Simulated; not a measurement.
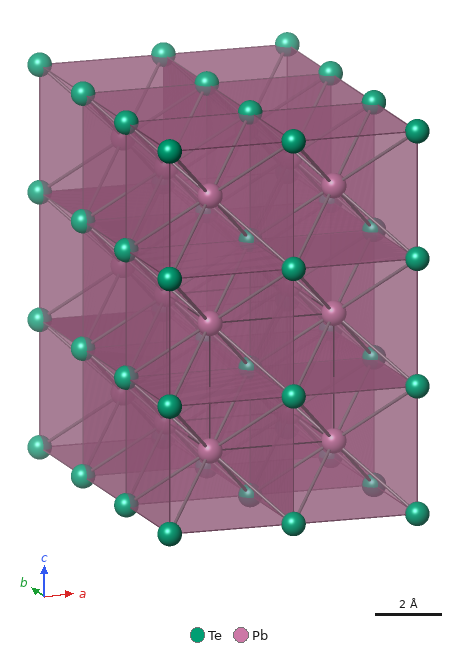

Reference structure: a symmetric starting cell of TePb. A polyhedral model of the cell of the calculation, repeated 1 × 2 × 2 with one cell outlined, seen slightly off an axis.

Computed with DFT PBEsol, scalar-relativistic, plane waves, PAW. Set-up: plane-wave cutoff 420 eV; k-point mesh 10 × 10 × 10; occupations gaussian; smearing width 0.1 eV; no spin polarisation.

Now this is done to it. All lengths are scaled by −2.7 % (volume −8.0 %), the atoms keeping their fractional coordinates. No relaxation follows. The starting cell wasn't computed here and needn't be at equilibrium, so the pressure needn't be due to the change alone.

### What does the calculation give for the changed structure?

The pressure is 0.6 GPa (not all of it need come from the change, since the unchanged cell can be under pressure at this level too). All forces vanish by symmetry. Among the bonded contacts that change: Pb–Te 3.466 → 3.371 Å. The space group stays Pm-3m (No. 221).

Drawn alike, the variant:

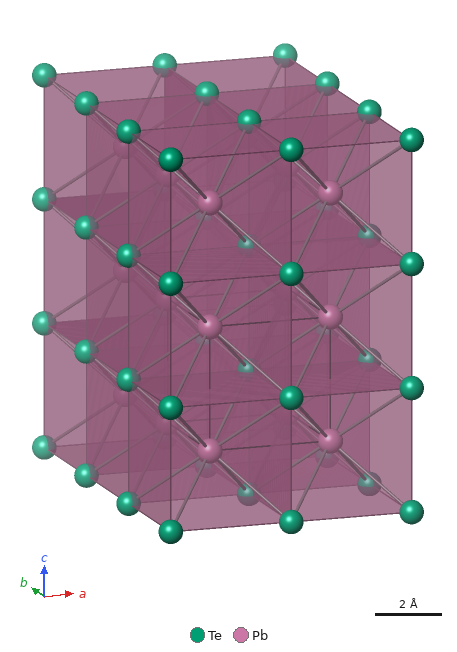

Cost: the PBEsol single point behind this (2 atoms in its input) took 9.1 s (wall time) on one thread (processor not recorded). The command was `dft run input.yaml --threads 1 --pin off --max-ram 1331MiB --backend cpu --events-out ev --progress --plain --runs-dir out`. The program was a development build.
